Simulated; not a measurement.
## Electronic structure of Si16Ni (cell with a defect) in real space

The calculation's input:

```
crystal:
  lattice:
    - [0.0, 5.4338342766, -5.4338342766]
    - [5.4338342766, 5.4338342766, 0.0]
    - [5.4338342766, 0.0, -5.4338342766]
  atoms:
    - { symbol: Si, position: [0.125, 0.125, 0.125] }
    - { symbol: Si, position: [0.125, 0.625, 0.125] }
    - { symbol: Si, position: [0.625, 0.125, 0.125] }
    - { symbol: Si, position: [0.625, 0.625, 0.125] }
    - { symbol: Si, position: [0.125, 0.125, 0.625] }
    - { symbol: Si, position: [0.125, 0.625, 0.625] }
    - { symbol: Si, position: [0.625, 0.125, 0.625] }
    - { symbol: Si, position: [0.625, 0.625, 0.625] }
    - { symbol: Si, position: [0.25, 0.75, 0.25] }
    - { symbol: Si, position: [0.25, 0.25, 0.25] }
    - { symbol: Si, position: [0.75, 0.75, 0.25] }
    - { symbol: Si, position: [0.75, 0.25, 0.25] }
    - { symbol: Si, position: [0.25, 0.75, 0.75] }
    - { symbol: Si, position: [0.25, 0.25, 0.75] }
    - { symbol: Si, position: [0.75, 0.75, 0.75] }
    - { symbol: Si, position: [0.75, 0.25, 0.75] }
    - { symbol: Ni, position: [-0.0161159368, 0.0092561417, 0.0156327396], spin: 2.0 }
basis:
  ecutwfc: 420
  xc_grid: 2
kpoints:
  mp_grid: { grid: [3, 3, 3], shift: [0.0, 0.0, 0.0] }
hamiltonian:
  xc: pbesol
scf:
  occupations: { method: gaussian, width: 0.02 }
output:
  forces: true
  stress: false
  eigenvalues: true
  populations: true
  write_density: true
  write_potential: true
  elf: true
  volumetric_format: npy
magnetization:
  spin_polarized: true
relax:
  adjacent_minimum: "off"
  f_tol: 0.02
  max_steps: 60
```

Command:

```sh
dft run input.yaml --threads 4 --pin off --max-ram 10240MiB --backend cpu --events-out ev --progress --plain --runs-dir out
```

The fields are those of the relaxed geometry.

The program warned that a starting moment wasn't kept; spin-polarised, but the moments vanished.

The calculation used an electronic-structure code, DFT PBEsol, scalar-relativistic, plane waves, PAW.

The density is the valence pseudo-density of a PAW calculation; it isn't the true density close to the nuclei.

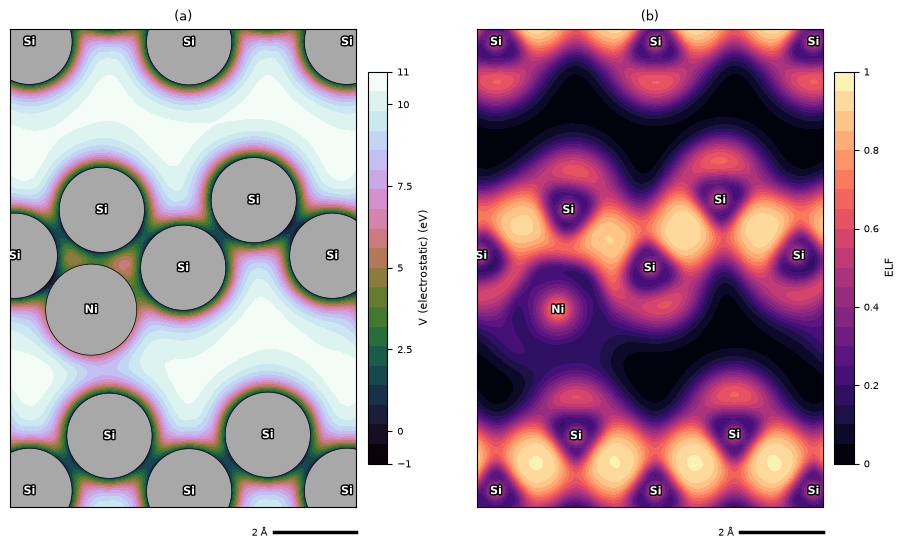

Figure 1. (a) electrostatic potential (local pseudopotential plus Hartree) felt by an electron; (b) electron localisation function on the (011̄) plane of the calculation cell. Grey discs cover the atomic cores in the potential map.

> What do the fields say about this system?

- Atoms in the plane: Si and Ni.
- Si–Ni (2.26 Å): the ELF peaks at about 0.55 in the valence shell of Si, 0.9 Å from its nucleus, and is about 0.40 at the midpoint.
- Si–Si (2.33 Å): the ELF peaks at about 0.95 between the atoms.
- Si–Si (2.37 Å): the ELF peaks at about 0.95 between the atoms.
- Si–Ni (2.45 Å): the ELF peaks at about 0.65 in the valence shell of Si, 0.9 Å from its nucleus, and is about 0.40 at the midpoint.
- The features right at Ni lie inside the PAW spheres, where the map follows smoothed inner orbitals and isn't to be read closely.
- Outside the cores the potential energy rises away from the atoms and is highest about 2.2 Å from the nearest atoms; its zero is arbitrary.

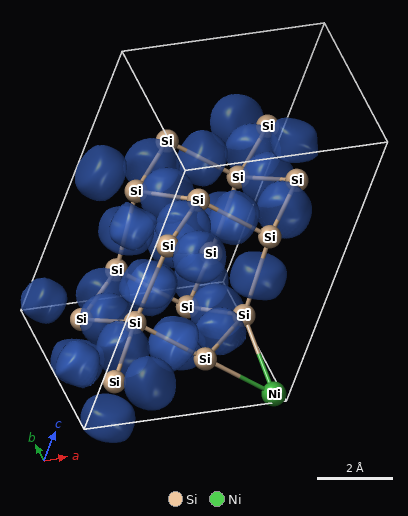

Figure 2. Isosurface of the electron localisation function at 0.75 (blue), seen at an oblique angle. Only the valence region is drawn (cores and ρ < 0.01 e/Å³ removed). Sticks mark near contacts.

> Describe the localisation domains.

At this value the surface marks out 32 regions between bonded Si–Si atoms (shared pairs), counted in one cell of 17 atoms. Any copies at cell faces, edges or corners count once.

> Does the calculation give a band gap?

It is gapped, with a Kohn–Sham gap of 0.46 eV at the computed k-points (the band edges may lie off the mesh, which would make the gap smaller).

Run time: the PBEsol relaxation behind this (17 atoms in its input) took 3.2 min on 4 threads of Arm Neoverse V1, with a peak memory of 1 GiB. The host was shared, so the time is rough. The program was a development build.
